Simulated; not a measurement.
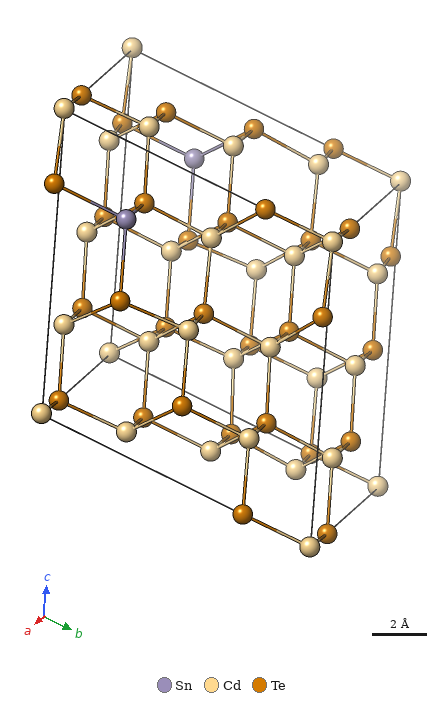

Fig. 1: The input geometry (ball-and-stick view of the cell of the calculation, seen slightly off an axis). An atom can appear more than once, as a periodic image.

# Geometry relaxation, with input and output: Cd$_{15}$SnTe$_{16}$ (charge +1) (part 1 of 3)

Cd$_{15}$SnTe$_{16}$ (defect cell, 32 atoms in the cell, total charge +1), computed with DFT PBE, scalar-relativistic, plane waves, PAW, spin-polarised.

The structure derives from a Materials Project entry. It belongs to a series of runs on one base structure; here: Sn on a Cd site (a), charge +1, atoms relaxed at the host's cell.

Output
```
Engine: dft, x86_64-unknown-linux-gnu
Pseudopotentials: kind: paw
Pseudopotential: Sn, paw, valence charge 14, recommended cutoff 420 eV (normal), Sn.paw
Pseudopotential: Cd, paw, valence charge 20, recommended cutoff 420 eV (normal), Cd.paw
Pseudopotential: Te, paw, valence charge 16, recommended cutoff 420 eV (normal), Te.paw
Functional definition: PBE
  parameter kappa = 0.804
  parameter beta = 0.06672455060314922
  exchange = pbe_x(kappa = kappa, mu = beta*pi^2/3)
  correlation = pbe_c(beta = beta)
Crystal: 32 atoms, lattice volume = 1160.082 Å³
Basis set: ecut = 420 eV, 22663 PW (Γ), exchange–correlation on 160×160×160 points (8 copies of the dense FFT grid, shifted against one another)
Bands: 342, of which v1, the nominal top of the filled ones, is band 285 counted from 1 (284 counted from 0)
Symmetry: 24 space group operations
Space group: I-43m (ITA 217), of the structure as read, at distance tolerance 1.1e-4 Å
Magnetic group: BNS 217.78 (UNI 1580), of the structure as read, at distance tolerance 1.1e-4 Å
k-points: 2 of 8 (time reversal used)
Non-local potential: Sn, projectors of the file, l = 0: 2, l = 1: 2, l = 2: 2, l = 3: 2
Non-local potential: Cd, projectors of the file, l = 0: 3, l = 1: 2, l = 2: 2, l = 3: 1
Non-local potential: Te, projectors of the file, l = 0: 2, l = 1: 2, l = 2: 2, l = 3: 2
PAW form: soft (Blöchl's): semilocal exchange-correlation on the pseudo side does not see the compensation charge
PAW one-centre angular grid: Sn, 590 points (default); XC on 64 Gauss nodes
PAW one-centre angular grid: Cd, 590 points (default); XC on 64 Gauss nodes
PAW one-centre angular grid: Te, 590 points (default); XC on 64 Gauss nodes
Initial density: superposition of atomic densities (chi_scale 0.1, normalization cell)
Starting moments: Σ|m| = 1 μB on 5 of 32 sites
Initial wavefunctions: pseudopotential atomic-orbital guess
Functional: x = pbe(κ = 0.804, μ = 0.2195149727645171), c = pbe(β = 0.06672455060314922)
iter 1 solved again at ethr=1.82e-3 eV; its pass at ethr=3.10e-3 eV (dr2=1.04e1 eV) is discarded
SCF iter   1: F=—  HF=-241544.162880 eV  |F-HF|=—  |Δ(HF+E_count)|=         —  Δρ=1.11e-2 (↑1.06e-2 ↓1.11e-2)  dr2=1.04e1  dr2_m=1.24e-1  M=0.500 μB ∫|m|=0.524 μB  β_m=0.30  ethr=1.82e-3  ⟨swp⟩=3.0  Hψ=6550  notcnv=0
preconditioner: auto → Resta (q_TF=auto, 2.423 Å⁻¹)  ε∞=4.0  [insulator: Δε(μ)=0.053 eV  Ē_g=10.482 eV  σ=0.010 eV  W_gap=0.67  n_scr=320 (ndim 8)  ℏωp=18.2 eV  f_vac=0.172  D(μ)=38.57/eV (n_scr^D=320)  ε∞_Penn≈4.0]
spin=Collinear: Resta preconditioning applied to the charge; magnetization (m = ρ↑ − ρ↓) channel mixes plain (no charge-response kernel on spin).
SCF iter   2: F=—  HF=-241542.409428 eV  |F-HF|=—  |Δ(HF+E_count)|=    1.75e0  Δρ=7.96e-3 (↑7.65e-3 ↓7.96e-3)  dr2=4.85e0  dr2_m=6.17e-2  M=0.500 μB ∫|m|=0.527 μB  β_m=0.30  ethr=1.82e-3  ⟨swp⟩=2.0  Hψ=1597  notcnv=0
SCF iter   3: F=—  HF=-241541.140120 eV  |F-HF|=—  |Δ(HF+E_count)|=    1.27e0  Δρ=3.08e-3 (↑3.08e-3 ↓3.07e-3)  dr2=2.36e-1  dr2_m=3.08e-2  M=0.500 μB ∫|m|=0.531 μB  β_m=0.30  ethr=8.52e-4  ⟨swp⟩=3.0  Hψ=1847  notcnv=0  defer=206
SCF iter   4: F=—  HF=-241541.150458 eV  |F-HF|=—  |Δ(HF+E_count)|=   1.03e-2  Δρ=1.50e-3 (↑1.44e-3 ↓1.50e-3)  dr2=3.12e-2  dr2_m=1.55e-2  M=0.500 μB ∫|m|=0.535 μB  β_m=0.30  ethr=4.15e-5  ⟨swp⟩=3.0  Hψ=2278  notcnv=0  defer=206
SCF iter   5: F=—  HF=-241541.165349 eV  |F-HF|=—  |Δ(HF+E_count)|=   1.49e-2  Δρ=1.03e-3 (↑9.92e-4 ↓1.03e-3)  dr2=1.16e-2  dr2_m=7.75e-3  M=0.500 μB ∫|m|=0.539 μB  β_m=0.30  ethr=5.49e-6  ⟨swp⟩=2.0  Hψ=1376  notcnv=0  defer=206
SCF iter   6: F=—  HF=-241541.175078 eV  |F-HF|=—  |Δ(HF+E_count)|=   9.73e-3  Δρ=6.25e-4 (↑6.20e-4 ↓6.25e-4)  dr2=1.68e-3  dr2_m=3.89e-3  M=0.500 μB ∫|m|=0.543 μB  β_m=0.30  ethr=2.04e-6  ⟨swp⟩=2.0  Hψ=1970  notcnv=0  defer=206
Mixer restart at iter 6: flushing history
spin-set hold released at iteration 6 (site moments contracting): the magnetisation degrees of freedom join the quasi-Newton model from the next iteration; the mixer history was flushed
SCF iter   7: F=—  HF=-241541.176135 eV  |F-HF|=—  |Δ(HF+E_count)|=   1.06e-3  Δρ=4.44e-4 (↑4.44e-4 ↓4.43e-4)  dr2=1.02e-3  dr2_m=1.96e-3  M=0.500 μB ∫|m|=0.546 μB  β_m=0.65  ethr=2.96e-7  ⟨swp⟩=2.0  Hψ=1307  notcnv=0  defer=206
SCF iter   8: F=—  HF=-241541.178393 eV  |F-HF|=—  |Δ(HF+E_count)|=   2.26e-3  Δρ=3.84e-5 (↑3.84e-5 ↓3.81e-5)  dr2=1.30e-4  dr2_m=2.99e-6  M=0.500 μB ∫|m|=0.556 μB  β_m=0.76  ethr=1.79e-7  ⟨swp⟩=2.0  Hψ=1914  notcnv=0  defer=206
SCF iter   9: F=—  HF=-241541.178675 eV  |F-HF|=—  |Δ(HF+E_count)|=   2.83e-4  Δρ=2.12e-5 (↑2.09e-5 ↓2.12e-5)  dr2=3.65e-5  dr2_m=7.24e-7  M=0.500 μB ∫|m|=0.558 μB  β_m=0.88  ethr=2.28e-8  ⟨swp⟩=2.0  Hψ=1721  notcnv=0  defer=206
SCF iter  10: F=—  HF=-241541.178786 eV  |F-HF|=—  |Δ(HF+E_count)|=   1.10e-4  Δρ=5.57e-6 (↑5.14e-6 ↓5.57e-6)  dr2=1.04e-6  dr2_m=7.15e-8  M=0.500 μB ∫|m|=0.559 μB  β_m=0.88  ethr=2.75e-9  ⟨swp⟩=11.5  Hψ=6768  notcnv=0
SCF iter  11: F=-241541.178786 eV  HF=-241541.178786 eV  |F-HF|=1.53e-7  |Δ(HF+E_count)|=   7.77e-7  Δρ=1.66e-6 (↑1.65e-6 ↓1.66e-6)  dr2=7.34e-8  dr2_m=1.67e-8  M=0.500 μB ∫|m|=0.559 μB  ethr=1.84e-10  ⟨swp⟩=2.0  Hψ=4171  notcnv=0
SCF 1 converged in 11 iterations: F = -241541.178786 eV  dr2 = 7.34e-8
  greatest PAW one-centre occupation: 1.000 electrons in one spin orbital (limit 2), on the Cd atom at site 10 (counted from 0), in its partial waves of l = 0
relax step   1: F+E_penalty+E_count = -241541.17878645 eV  Δ(F+E_penalty+E_count) = +0.000e0 eV  max|allowed force component| = 2.940e-1 eV/Å  Δτ_max = 0.0000 Å  (11 SCF iters, dr2 threshold 1.56e-5 eV, accepted)
Initial density: handed on by an earlier stage of this run
Starting moments: Σ|m| = 1 μB on 5 of 32 sites; this step starts from the density that it was given
Initial wavefunctions: those handed on with the density
iter 1 solved again at ethr=3.06e-5 eV; its pass at ethr=3.10e-3 eV (dr2=1.74e-1 eV) is discarded
SCF iter   1: F=—  HF=-241541.282704 eV  |F-HF|=—  |Δ(HF+E_count)|=         —  Δρ=2.11e-3 (↑1.28e-3 ↓2.11e-3)  dr2=1.80e-1  dr2_m=1.33e-2  M=0.500 μB ∫|m|=0.552 μB  β_m=0.30  ethr=3.06e-5  ⟨swp⟩=2.0  Hψ=4693  notcnv=0  defer=206
preconditioner: auto → Resta (q_TF=auto, 2.423 Å⁻¹)  ε∞=3.9  [insulator: Δε(μ)=0.096 eV  Ē_g=10.741 eV  σ=0.010 eV  W_gap=0.67  n_scr=320 (ndim 8)  ℏωp=18.2 eV  f_vac=0.205  D(μ)=38.57/eV (n_scr^D=320)  ε∞_Penn≈3.9]
spin=Collinear: Resta preconditioning applied to the charge; magnetization (m = ρ↑ − ρ↓) channel mixes plain (no charge-response kernel on spin).
SCF iter   2: F=—  HF=-241541.263945 eV  |F-HF|=—  |Δ(HF+E_count)|=   1.88e-2  Δρ=1.40e-3 (↑9.45e-4 ↓1.40e-3)  dr2=6.38e-2  dr2_m=6.83e-3  M=0.500 μB ∫|m|=0.552 μB  β_m=0.55  ethr=3.06e-5  ⟨swp⟩=2.2  Hψ=1331  notcnv=0  defer=206
SCF iter   3: F=—  HF=-241541.259362 eV  |F-HF|=—  |Δ(HF+E_count)|=   4.58e-3  Δρ=2.72e-4 (↑2.71e-4 ↓2.72e-4)  dr2=1.84e-3  dr2_m=2.90e-4  M=0.500 μB ∫|m|=0.550 μB  β_m=0.73  ethr=1.12e-5  ⟨swp⟩=4.0  Hψ=2119  notcnv=0  defer=206
SCF iter   4: F=—  HF=-241541.260817 eV  |F-HF|=—  |Δ(HF+E_count)|=   1.45e-3  Δρ=3.74e-5 (↑3.74e-5 ↓3.74e-5)  dr2=6.64e-5  dr2_m=6.40e-7  M=0.500 μB ∫|m|=0.550 μB  β_m=0.77  ethr=3.23e-7  ⟨swp⟩=2.0  Hψ=2306  notcnv=0  defer=206
SCF iter   5: F=—  HF=-241541.260868 eV  |F-HF|=—  |Δ(HF+E_count)|=   5.10e-5  Δρ=1.42e-5 (↑1.34e-5 ↓1.42e-5)  dr2=1.01e-5  dr2_m=2.51e-7  M=0.500 μB ∫|m|=0.550 μB  β_m=0.89  ethr=9.49e-10  ⟨swp⟩=11.8  Hψ=6706  notcnv=0
iter 6 did not close the SCF: its close was put off until two iterations running show no level that it waits for move by more than its bar (scf_convergence_deferred on its scf_iter line)
SCF iter   6: F=-241541.260883 eV  HF=-241541.260882 eV  |F-HF|=8.90e-7  |Δ(HF+E_count)|=   1.38e-5  Δρ=5.45e-6 (↑5.45e-6 ↓5.26e-6)  dr2=1.54e-6  dr2_m=6.32e-9  M=0.500 μB ∫|m|=0.549 μB  β_m=0.88  ethr=9.49e-10  ⟨swp⟩=5.5  Hψ=4177  notcnv=0
SCF iter   7: F=-241541.260883 eV  HF=-241541.260883 eV  |F-HF|=2.76e-7  |Δ(HF+E_count)|=   1.25e-6  Δρ=2.06e-6 (↑2.06e-6 ↓2.04e-6)  dr2=2.51e-7  dr2_m=3.79e-10  M=0.500 μB ∫|m|=0.549 μB  ethr=2.71e-10  ⟨swp⟩=2.0  Hψ=4290  notcnv=0
SCF 2 converged in 7 iterations: F = -241541.260883 eV  dr2 = 2.51e-7
  greatest PAW one-centre occupation: 1.000 electrons in one spin orbital (limit 2), on the Cd atom at site 15 (counted from 0), in its partial waves of l = 0
relax step   2: F+E_penalty+E_count = -241541.26088345 eV  Δ(F+E_penalty+E_count) = -8.210e-2 eV  max|allowed force component| = 2.059e-1 eV/Å  Δτ_max = 0.1700 Å  (7 SCF iters, dr2 threshold 5.40e-6 eV, accepted)
SCF iter   1: F=—  HF=-241541.309971 eV  |F-HF|=—  |Δ(HF+E_count)|=         —  Δρ=9.08e-4 (↑5.25e-4 ↓9.08e-4)  dr2=2.86e-2  dr2_m=2.47e-3  M=0.500 μB ∫|m|=0.550 μB  β_m=0.30  ethr=5.42e-5  ⟨swp⟩=6.0  Hψ=3182  notcnv=0  defer=206
preconditioner: auto → Resta (q_TF=auto, 2.423 Å⁻¹)  ε∞=3.9  [insulator: Δε(μ)=0.092 eV  Ē_g=10.752 eV  σ=0.010 eV  W_gap=0.67  n_scr=320 (ndim 8)  ℏωp=18.2 eV  f_vac=0.204  D(μ)=38.57/eV (n_scr^D=320)  ε∞_Penn≈3.9]
spin=Collinear: Resta preconditioning applied to the charge; magnetization (m = ρ↑ − ρ↓) channel mixes plain (no charge-response kernel on spin).
SCF iter   2: F=—  HF=-241541.307142 eV  |F-HF|=—  |Δ(HF+E_count)|=   2.83e-3  Δρ=6.01e-4 (↑3.94e-4 ↓6.01e-4)  dr2=1.03e-2  dr2_m=1.27e-3  M=0.500 μB ∫|m|=0.551 μB  β_m=0.55  ethr=5.02e-6  ⟨swp⟩=2.2  Hψ=1607  notcnv=0  defer=206
SCF iter   3: F=—  HF=-241541.306594 eV  |F-HF|=—  |Δ(HF+E_count)|=   5.48e-4  Δρ=1.12e-4 (↑1.11e-4 ↓1.12e-4)  dr2=2.78e-4  dr2_m=4.98e-5  M=0.500 μB ∫|m|=0.553 μB  β_m=0.72  ethr=1.82e-6  ⟨swp⟩=2.5  Hψ=2092  notcnv=0  defer=206
SCF iter   4: F=—  HF=-241541.307410 eV  |F-HF|=—  |Δ(HF+E_count)|=   8.16e-4  Δρ=1.64e-5 (↑1.59e-5 ↓1.64e-5)  dr2=1.07e-5  dr2_m=1.19e-7  M=0.500 μB ∫|m|=0.554 μB  β_m=0.75  ethr=4.89e-8  ⟨swp⟩=2.0  Hψ=1891  notcnv=0  defer=206
iter 5 did not close the SCF: its close was put off for a magnetic moment that had not settled (scf_convergence_deferred on its scf_iter line)
SCF iter   5: F=-241541.307419 eV  HF=-241541.307417 eV  |F-HF|=1.78e-6  |Δ(HF+E_count)|=   7.13e-6  Δρ=5.92e-6 (↑5.63e-6 ↓5.92e-6)  dr2=1.46e-6  dr2_m=6.91e-8  M=0.500 μB ∫|m|=0.554 μB  β_m=0.88  ethr=4.66e-10  ⟨swp⟩=11.2  Hψ=6015  notcnv=0
SCF iter   6: F=-241541.307419 eV  HF=-241541.307419 eV  |F-HF|=1.06e-7  |Δ(HF+E_count)|=   1.96e-6  Δρ=2.57e-6 (↑2.57e-6 ↓2.53e-6)  dr2=2.84e-7  dr2_m=1.80e-9  M=0.500 μB ∫|m|=0.554 μB  ethr=2.56e-10  ⟨swp⟩=3.0  Hψ=4081  notcnv=0
SCF 3 converged in 6 iterations: F = -241541.307419 eV  dr2 = 2.84e-7
relax step   3: F+E_penalty+E_count = -241541.30741938 eV  Δ(F+E_penalty+E_count) = -4.654e-2 eV  max|allowed force component| = 2.298e-2 eV/Å  Δτ_max = 0.0727 Å  (6 SCF iters, dr2 threshold 2.65e-6 eV, accepted)
iter 1 solved again at ethr=4.97e-11 eV; its pass at ethr=3.10e-3 eV (dr2=2.83e-7 eV) is discarded
SCF iter   1: F=—  HF=-241541.307419 eV  |F-HF|=—  |Δ(HF+E_count)|=         —  Δρ=2.55e-6 (↑2.55e-6 ↓2.51e-6)  dr2=2.84e-7  dr2_m=1.80e-9  M=0.500 μB ∫|m|=0.554 μB  β_m=0.30  ethr=4.97e-11  ⟨swp⟩=1.0  Hψ=3184  notcnv=0
preconditioner: auto → Resta (q_TF=auto, 2.423 Å⁻¹)  ε∞=3.9  [insulator: Δε(μ)=0.097 eV  Ē_g=10.747 eV  σ=0.010 eV  W_gap=0.67  n_scr=320 (ndim 8)  ℏωp=18.2 eV  f_vac=0.204  D(μ)=38.57/eV (n_scr^D=320)  ε∞_Penn≈3.9]
spin=Collinear: Resta preconditioning applied to the charge; magnetization (m = ρ↑ − ρ↓) channel mixes plain (no charge-response kernel on spin).
SCF iter   2: F=—  HF=-241541.307419 eV  |F-HF|=—  |Δ(HF+E_count)|=   4.02e-8  Δρ=1.48e-6 (↑1.48e-6 ↓1.45e-6)  dr2=1.28e-7  dr2_m=9.63e-10  M=0.500 μB ∫|m|=0.554 μB  β_m=0.52  ethr=4.97e-11  ⟨swp⟩=2.0  Hψ=1400  notcnv=0
SCF iter   3: F=-241541.307420 eV  HF=-241541.307419 eV  |F-HF|=5.91e-8  |Δ(HF+E_count)|=   1.38e-7  Δρ=5.57e-7 (↑5.57e-7 ↓5.57e-7)  dr2=3.06e-8  dr2_m=8.10e-11  M=0.500 μB ∫|m|=0.554 μB  ethr=1.76e-11  ⟨swp⟩=4.0  Hψ=3518  notcnv=0
SCF 4 converged in 3 iterations: F = -241541.307420 eV  dr2 = 3.06e-8
relax step   4: F+E_penalty+E_count = -241541.30741951 eV  Δ(F+E_penalty+E_count) = -1.318e-7 eV  max|allowed force component| = 2.298e-2 eV/Å  Δτ_max = 0.0000 Å  (3 SCF iters, accepted)
```

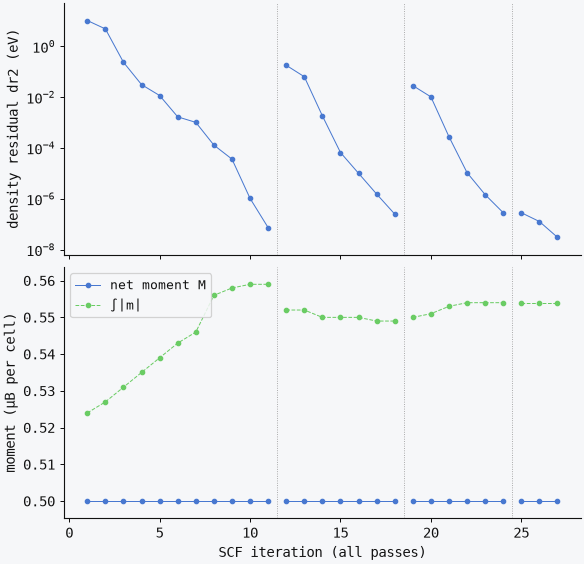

Fig. 2: Convergence of the self-consistent field: density residual dr2 and magnetic moment against the SCF iteration. The dotted lines part the SCF passes of the relaxation: geometry steps, rejected trials and re-solves on a re-selected basis. The passes take 11, 7, 6 and 3 iterations. The net moment stays at 0.5 μB per cell.

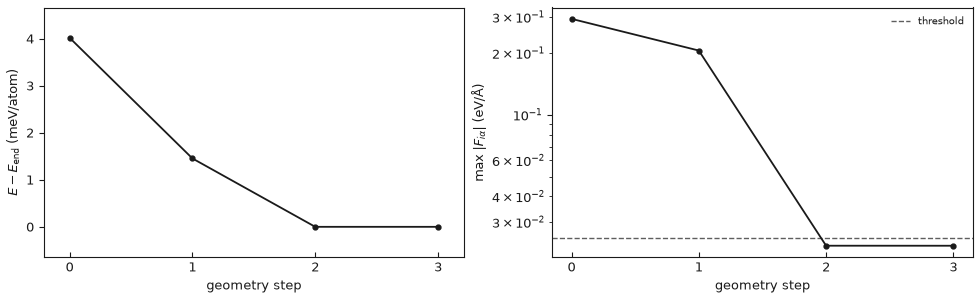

Fig. 3: Progress of the relaxation, step by step (the first geometry is step 0 here and step 1 in the log).

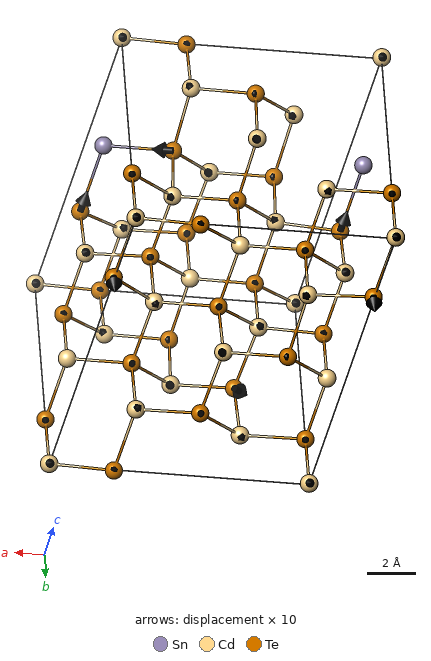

Fig. 4: The starting structure with the displacements as black arrows, magnified 10 times (ball-and-stick view of the cell of the calculation, seen at an oblique angle). The largest moves, 0.097 Å, are those of Te17, Te26, Te30 and Te31. By element the largest moves are Te 0.097 Å, Cd 0.031 Å. Sn stays in place. The lattice vectors keep their values. Among the contacts that change: Sn1–Te17 3.072 → 2.975 Å, Cd10–Te26 2.850 → 2.895 Å, Cd10–Te23 2.859 → 2.847 Å, Cd11–Te20 2.850 → 2.857 Å. The energy falls by 4.0 meV per atom in 3 geometry steps. Largest force component: 0.29 eV/Å at the start, 0.023 eV/Å at the end. (Atoms are counted from 1 in the order of the input.)

```
SCF converged after 3 iterations
Magnetization: 0.5000 μB (284.7500 up, 284.2500 down)
Absolute magnetization: 0.5437 μB (∫|ρ↑−ρ↓|, with the PAW one-centre terms)
Spin contamination: 0.0006 ħ² per cell (⟨S²⟩ above its minimum at these occupations)
Per-site moments (μB) at R_I (Å): [(0.061006576149310286, 1.2269822793907483), (0.0003751918191617765, 1.1745694829405826), (0.0014736392579870338, 1.1784801085977452), (0.0003751918191620456, 1.1745694829405833), (0.0003751918191619954, 1.1745694829405822), (0.000375191819162297, 1.174569482940583), (0.00037519181916179393, 1.1745694829405833), (0.0014736392579870878, 1.1784801085977452), (0.0003751918191616437, 1.1745694829405826), (0.000375191819162018, 1.1745694829405815), (0.0014736392579875572, 1.1784801085977457), (0.00037519181916190257, 1.1745694829405822), (0.00037519181916190197, 1.1745694829405826), (0.0003751918191617108, 1.174569482940583), (0.0003751918191619109, 1.1745694829405817), (0.00037519181916212445, 1.1745694829405826), (0.05120964198338822, 1.194122545524056), (0.0032036489651905407, 1.1745694829405826), (0.0032036489651906066, 1.174569482940583), (0.0032036489651909705, 1.174569482940583), (0.003203648965191018, 1.1745694829405833), (0.003203648965190743, 1.1745694829405826), (0.0032036489651906083, 1.1745694829405815), (0.003203648965190656, 1.1745694829405822), (0.0032036489651906096, 1.174569482940583), (0.051209641983388426, 1.194122545524055), (0.0032036489651907853, 1.1745694829405826), (0.003203648965190616, 1.1745694829405822), (0.0032036489651904127, 1.1745694829405817), (0.05120964198338794, 1.1941225455240547), (0.05120964198338871, 1.1941225455240563), (0.0032036489651908165, 1.1745694829405826)]
Free energy (F): -241541.307420 eV
Harris-Foulkes:  -241541.307419 eV  (|F-HF|=5.91e-8)
Internal energy: -241541.305491 eV  (E = F + TS)
E sigma→0 (E₀):  -241541.306455 eV
Entropy (-TS):   -0.001928 eV (-0.060 meV/atom)
Fermi energy:    7.204696 eV
--- Per-component energies (eV) ---
  E_band       = -12649.421090
  E_kinetic    = 10625.812784
  E_local      = -86473.301049  (includes V_loc(G=0)·N_el)
  E_nonlocal   = -4495.326643
  E_hartree    = 43651.173839
  E_xc         = -5005.863041
  E_vxc        = -5064.344632  (∫ρ·V_xc dr)
  E_paw        = -139986.412694  (= ΣΔE_a)
  E_vpaw       = -14544.599803  (= ΣTr[D̂ρ^β])
  E_aug_tail   = -0.002603  (compensation charges beyond the density's cutoff)
  E_ewald      = -59857.386084
  E_smearing   = -0.001928  (= −TS)
  E_closure    = 0.000000  (closes the sum)
  E_deformation_potential = 11.894996  (in the stress; not in F)
  Σ components = -241541.307420   (vs F -241541.307420, Δ=0.00e0)
```

The PBE relaxation behind this (32 atoms in its input) took 8.8 min (wall time) on 4 threads of Intel Xeon at 2.5 GHz (Skylake/Cascade Lake), with a peak memory of 6.8 GiB. Command: `dft run input.yaml --threads 4 --pin off --max-ram 10240MiB --backend cpu --events-out ev --progress --plain --runs-dir out`. The machine was shared with other jobs. The program was a development build.
